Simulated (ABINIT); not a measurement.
**Geometry relaxation, with input and output: BiTe (part 1 of 3)**

System: BiTe (2 atoms in the cell).
Method: Kohn-Sham DFT of a periodic cell, WC, JTH PAW PBE v2.0, no spin polarisation (ABINIT 10.8.3).

The structure derives from a Materials Project entry.

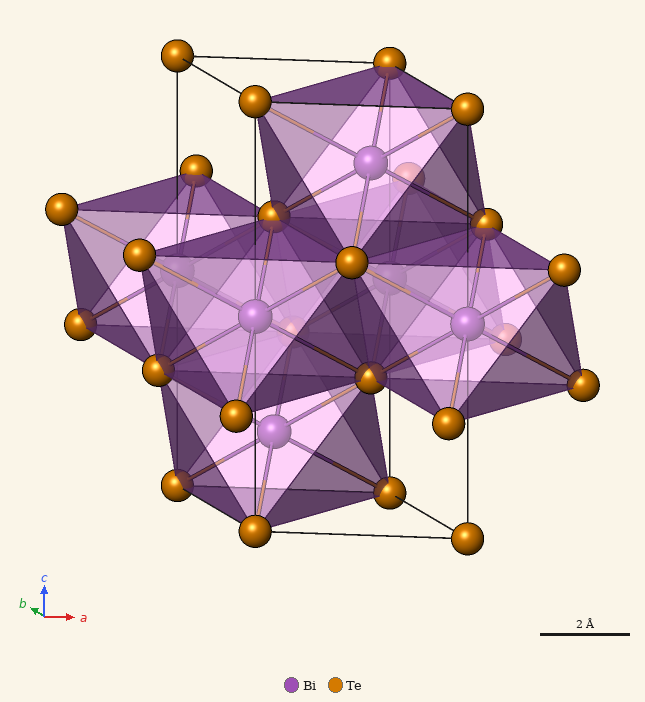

*The starting structure (polyhedral view of the cell 3 times as large as that of the calculation, set on its symmetry axes, seen slightly off an axis; polyhedra are completed across the faces of the cell). An atom can appear more than once, as a periodic image.*

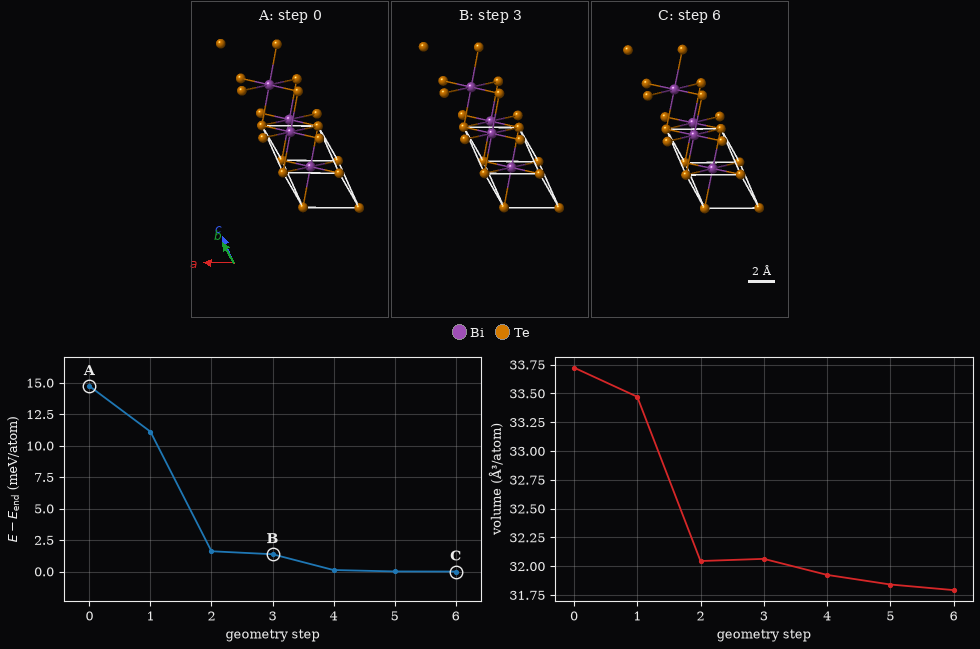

*Frames of the relaxation (ball-and-stick view of the cell of the calculation, repeated 1 × 2 × 2, seen at an oblique angle) above the curves, on which the letters mark them (steps are counted from 0).*

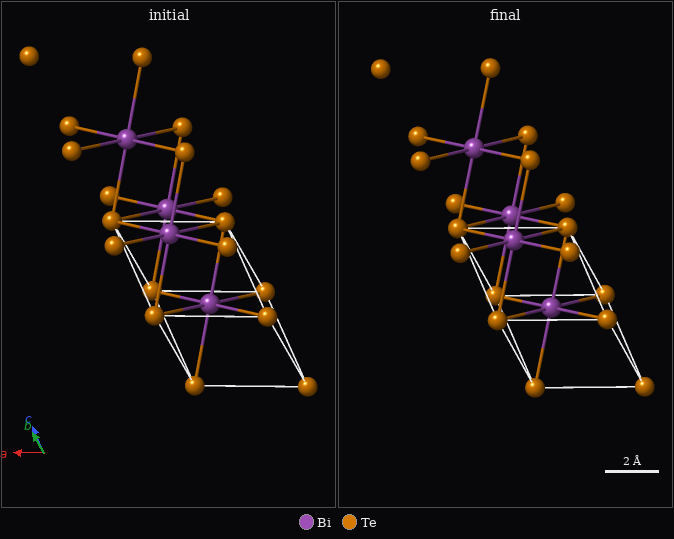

*Before (left) and after (right) the relaxation, at one scale (ball-and-stick view of the cell of the calculation, repeated 1 × 2 × 2, seen at an oblique angle).*

No atom moves by more than 0.005 Å relative to the cell. The drawn cell changes as follows: a = b = c 4.339 → 4.214 Å (−2.9 %), α 67.9° → 69.7°, β 67.9° → 69.7°, γ 67.9° → 69.7°; the volume changes by −5.7 %. Among the contacts that change: Bi1–Te2 3.252 → 3.199 Å. The space group stays R-3m (No. 166). The energy falls by 14.7 meV per atom in 6 geometry steps. All forces vanish by symmetry, so only the cell relaxes. (Atoms are counted from 1 in the order of the input.)

The input and output of the run follow.

The input
```
# Pseudopotentials
pp_dirpath "./"
pseudos "Bi.GGA_PBE-JTH.xml, Te.GGA_PBE-JTH.xml"

# Structure
acell 3*1.0
rprim
     4.5782541706     2.6432562778     6.2687732694
    -4.5782541706     2.6432562778     6.2687732694
     0.0000000000    -5.2865125556     6.2687732694
ntypat 2
znucl 83 52
natom 2
typat 1 2
xred
     0.5000000000     0.5000000000     0.5000000000
     0.0000000000     0.0000000000     0.0000000000
chkprim 0
chksymtnons 0
tolsym 1.0e-6

# Plane-wave basis
ecut 26.0
pawecutdg 48.0
pawxcdev 0

# k points
kptopt 1
ngkpt 5 5 5
nshiftk 1
shiftk 0.0 0.0 0.0

# Exchange and correlation
ixc 23

# Bands and occupations
nband 15
occopt 3
tsmear 0.05 eV

# SCF cycle
nstep 100
tolvrs 1.0e-9

# Output
iomode 3
prtwf 0
prtden 0
prteig 0
prtebands 0
enunit 1

# Relaxation
ionmov 22
ntime 60
tolmxf 5.0e-5
optcell 2
dilatmx 1.08
ecutsm 0.5
```

Launched with:
```bash
abinit run.abi > log 2>&1
```

The program's output
```
.Version 10.8.3 of ABINIT
 Symmetries : space group R-3 m (#166); Bravais hR (rhombohedral)
================================================================================
 Values of the parameters that define the memory need of the present run
     intxc =       0    ionmov =      22      iscf =      17    lmnmax =      18
     lnmax =       6     mgfft =      45  mpssoang =       3    mqgrid =    3001
     natom =       2  nloc_mem =       2    nspden =       1   nspinor =       1
    nsppol =       1      nsym =      12    n1xccc =       1    ntypat =       2
    occopt =       3   xclevel =       2
       mpw =        3652          nfft =       91125          nkpt =          19
 PAW method is used; the additional fine FFT grid is defined by:
   mgfftf=        60    nfftf =    216000
================================================================================
================================================================================

--------------------------------------------------------------------------------
------------- Echo of variables that govern the present computation ------------
--------------------------------------------------------------------------------
 -outvars: echo values of preprocessed input variables --------
            acell      1.0000000000E+00  1.0000000000E+00  1.0000000000E+00 Bohr
              amu      2.08980370E+02  1.27600000E+02
          chkprim           0
      chksymtnons           0
          dilatmx      1.08000000E+00
             ecut      2.60000000E+01 Hartree
           ecutsm      5.00000000E-01 Hartree
           enunit           1
           ionmov          22
              ixc          23
         kptrlatt        5    0    0      0    5    0      0    0    5
          kptrlen      4.10014431E+01
            natom           2
            nband          15
            ngfft          45      45      45
          ngfftdg          60      60      60
             nkpt          19
            nstep         100
             nsym          12
            ntime          60
           ntypat           2
           occopt           3
          optcell           2
        pawecutdg      4.80000000E+01 Hartree
         pawxcdev           0
           prtden           0
        prtebands           0
           prteig           0
            prtwf           0
            rprim      4.5782541706E+00  2.6432562778E+00  6.2687732694E+00
                      -4.5782541706E+00  2.6432562778E+00  6.2687732694E+00
                       0.0000000000E+00 -5.2865125556E+00  6.2687732694E+00
          spgroup         166
           tolsym      1.00000000E-06
           tolvrs      1.00000000E-09
           tsmear      1.83746611E-03 Hartree
            typat      1  2
           useylm           1
           xangst      1.0051459183E-16 -7.9709334504E-17  4.9759379284E+00
                       0.0000000000E+00  0.0000000000E+00  0.0000000000E+00
            xcart      1.8994505021E-16 -1.5062881189E-16  9.4031599041E+00
                       0.0000000000E+00  0.0000000000E+00  0.0000000000E+00
             xred      5.0000000000E-01  5.0000000000E-01  5.0000000000E-01
                       0.0000000000E+00  0.0000000000E+00  0.0000000000E+00
            znucl       83.00000   52.00000

================================================================================

 chkinp: Checking input parameters for consistency.

================================================================================
== DATASET  1 ==================================================================

--- !DatasetInfo
iteration_state: {dtset: 1, }
dimensions: {natom: 2, nkpt: 19, mband: 15, nsppol: 1, nspinor: 1, nspden: 1, mpw: 3652, }
cutoff_energies: {ecut:  26.0, pawecutdg:  48.0, }
electrons: {nelect:   2.10000000E+01, charge:   0.00000000E+00, occopt:   3.00000000E+00, tsmear:   1.83746611E-03, }
meta: {optdriver: 0, ionmov: 22, optcell: 2, iscf: 17, paral_kgb: 0, }
...

 Exchange-correlation functional for the present dataset will be:
  GGA: Wu Cohen functional - ixc=23
  Z. Wu and R. E. Cohen, PRB 73, 235116 (2006)

 Real(R)+Recip(G) space primitive vectors, cartesian coordinates (Bohr,Bohr^-1):
 R(1)=  4.5782542  2.6432563  6.2687733  G(1)=  0.1092119  0.0630535  0.0531736
 R(2)= -4.5782542  2.6432563  6.2687733  G(2)= -0.1092119  0.0630535  0.0531736
 R(3)=  0.0000000 -5.2865126  6.2687733  G(3)=  0.0000000 -0.1261071  0.0531736
 Unit cell volume ucvol=  4.5516932E+02 bohr^3
 Angles (23,13,12)=  6.78771820E+01  6.78771820E+01  6.78771820E+01 degrees

 Coarse grid specifications (used for wave-functions):

 getcut: wavevector=  0.0000  0.0000  0.0000  ngfft=  45  45  45
         ecut(hartree)=     30.326   => boxcut(ratio)=   2.16478

 Fine grid specifications (used for densities):

 getcut: wavevector=  0.0000  0.0000  0.0000  ngfft=  60  60  60
         ecut(hartree)=     55.987   => boxcut(ratio)=   2.17246

--- Pseudopotential description ------------------------------------------------
- pspini: atom type   1  psp file is ./Bi.GGA_PBE-JTH.xml
 Pseudopotential format is: paw10
 basis_size (lnmax)=  6 (lmn_size= 18), orbitals=   0   0   1   1   2   2
 Spheres core radius: rc_sph= 2.41230754
 Shapefunction is BESSEL type: shapef(r,l)=aa(1,l)*jl(q(1,l)*r)+aa(2,l)*jl(q(2,l)*r)
 Radius for shape functions =  2.20555141
 Compensation charge density is not taken into account in XC energy/potential

- pspini: atom type   2  psp file is ./Te.GGA_PBE-JTH.xml
 Pseudopotential format is: paw10
 basis_size (lnmax)=  4 (lmn_size=  8), orbitals=   0   0   1   1
 Spheres core radius: rc_sph= 2.31107438
 Shapefunction is SIN type: shapef(r)=[sin(pi*r/rshp)/(pi*r/rshp)]**2
 Radius for shape functions =  2.10488624
 Compensation charge density is not taken into account in XC energy/potential

   2.90070400E+03                                ecore*ucvol(ha*bohr**3)
--------------------------------------------------------------------------------

================================================================================

=== [ionmov=22] Limited-memory Broyden-Fletcher-Goldfarb-Shanno method
================================================================================

--- Iteration: ( 1/60) Internal Cycle: (1/1)
--------------------------------------------------------------------------------

---SELF-CONSISTENT-FIELD CONVERGENCE--------------------------------------------

--- !BeginCycle
iteration_state: {dtset: 1, itime: 1, icycle: 1, }
solver: {iscf: 17, nstep: 100, nline: 4, wfoptalg: 10, }
tolerances: {tolvrs: 1.00E-09, }
...

     iter   Etot(hartree)      deltaE(h)  residm     nres2
 ETOT  1  -78.365965317644    -7.837E+01 2.651E+00 8.455E+00
 ETOT  2  -80.579340949450    -2.213E+00 2.265E-01 6.534E+00
 ETOT  3  -80.562427543019     1.691E-02 2.845E-02 1.633E+00
 ETOT  4  -80.558395505357     4.032E-03 6.097E-03 4.120E-01
 ETOT  5  -80.557839477428     5.560E-04 1.429E-03 1.241E-01
 ETOT  6  -80.557438106294     4.014E-04 9.383E-04 2.700E-03
 ETOT  7  -80.557470957629    -3.285E-05 6.426E-04 9.949E-04
 ETOT  8  -80.557470614438     3.432E-07 1.013E-03 2.371E-05
 ETOT  9  -80.557470653163    -3.872E-08 7.253E-04 5.208E-06
 ETOT 10  -80.557470665026    -1.186E-08 9.966E-04 6.976E-07
 ETOT 11  -80.557470665228    -2.017E-10 5.332E-04 5.183E-08
 ETOT 12  -80.557470665406    -1.786E-10 6.061E-04 2.678E-08
 ETOT 13  -80.557470665432    -2.619E-11 2.673E-04 7.874E-10

 At SCF step   13       nres2   =  7.87E-10 < tolvrs=  1.00E-09 =>converged.

 Cartesian components of stress tensor (hartree/bohr^3)
  sigma(1 1)=  8.72890398E-05  sigma(3 2)=  0.00000000E+00
  sigma(2 2)=  8.72890399E-05  sigma(3 1)=  0.00000000E+00
  sigma(3 3)=  7.61532321E-05  sigma(2 1)=  0.00000000E+00

--- !ResultsGS
iteration_state: {dtset: 1, itime: 1, icycle: 1, }
comment   : Summary of ground state results
lattice_vectors:
- [  4.5782542,   2.6432563,   6.2687733, ]
- [ -4.5782542,   2.6432563,   6.2687733, ]
- [  0.0000000,  -5.2865126,   6.2687733, ]
lattice_lengths: [   8.20029,    8.20029,    8.20029, ]
lattice_angles: [ 67.877,  67.877,  67.877, ] # degrees, (23, 13, 12)
lattice_volume:   4.5516932E+02
convergence: {deltae: -2.619E-11, res2:  7.874E-10, residm:  2.673E-04, diffor: null, }
etotal    :  -8.05574707E+01
entropy   :   0.00000000E+00
fermie    :  -5.47467129E-03
cartesian_stress_tensor: # hartree/bohr^3
- [  8.72890398E-05,   0.00000000E+00,   0.00000000E+00, ]
- [  0.00000000E+00,   8.72890399E-05,   0.00000000E+00, ]
- [  0.00000000E+00,   0.00000000E+00,   7.61532321E-05, ]
pressure_GPa:  -2.4589E+00
xred      :
- [  5.0000E-01,   5.0000E-01,   5.0000E-01, Bi]
- [  0.0000E+00,   0.0000E+00,   0.0000E+00, Te]
cartesian_forces: # hartree/bohr
- [ -0.00000000E+00,  -0.00000000E+00,  -0.00000000E+00, ]
- [ -0.00000000E+00,  -0.00000000E+00,  -0.00000000E+00, ]
force_length_stats: {min:   0.00000000E+00, max:   0.00000000E+00, mean:   0.00000000E+00, }
...

 Integrated electronic density in atomic spheres:
 ------------------------------------------------
 Atom  Sphere_radius  Integrated_density
    1        2.41231         12.09606227
    2        2.31107          3.06856647

---OUTPUT-----------------------------------------------------------------------

 Cartesian coordinates (xcart) [bohr]
  1.89945050210749E-16 -1.50628811890208E-16  9.40315990410000E+00
  0.00000000000000E+00  0.00000000000000E+00  0.00000000000000E+00
 Reduced coordinates (xred)
  5.00000000000000E-01  5.00000000000000E-01  5.00000000000000E-01
  0.00000000000000E+00  0.00000000000000E+00  0.00000000000000E+00
 Cartesian forces (fcart) [Ha/bohr]; max,rms= 0.00000E+00 0.00000E+00 (free atoms)
 -0.00000000000000E+00 -0.00000000000000E+00 -0.00000000000000E+00
 -0.00000000000000E+00 -0.00000000000000E+00 -0.00000000000000E+00
 Gradient of E wrt nuclear positions in reduced coordinates (gred)
  0.00000000000000E+00 -0.00000000000000E+00 -0.00000000000000E+00
  0.00000000000000E+00 -0.00000000000000E+00 -0.00000000000000E+00
 Scale of Primitive Cell (acell) [bohr]
  1.00000000000000E+00  1.00000000000000E+00  1.00000000000000E+00
 Real space primitive translations (rprimd) [bohr]
  4.57825417060000E+00  2.64325627780000E+00  6.26877326940000E+00
 -4.57825417060000E+00  2.64325627780000E+00  6.26877326940000E+00
  0.00000000000000E+00 -5.28651255560000E+00  6.26877326940000E+00
 Unitary Cell Volume (ucvol) [Bohr^3]=  4.55169323631582E+02
 Angles (23,13,12)= [degrees]
  6.78771820141133E+01  6.78771820141133E+01  6.78771820143636E+01
 Lengths [Bohr]
  8.20028861101177E+00  8.20028861101177E+00  8.20028861099781E+00
 Stress tensor in cartesian coordinates (strten) [Ha/bohr^3]
  8.72890397750330E-05  0.00000000000000E+00  0.00000000000000E+00
  0.00000000000000E+00  8.72890399289256E-05  0.00000000000000E+00
  0.00000000000000E+00  0.00000000000000E+00  7.61532321296114E-05
 Total energy (etotal) [Ha]= -8.05574706654324E+01

--- Iteration: ( 2/60) Internal Cycle: (1/1)
--------------------------------------------------------------------------------

---SELF-CONSISTENT-FIELD CONVERGENCE--------------------------------------------

--- !BeginCycle
iteration_state: {dtset: 1, itime: 2, icycle: 1, }
solver: {iscf: 17, nstep: 100, nline: 4, wfoptalg: 10, }
tolerances: {tolvrs: 1.00E-09, }
...
```

The WC cell relaxation behind this (2 atoms in its input) took 4 min of wall time on one thread of Arm Neoverse V2. The host was shared with other jobs.
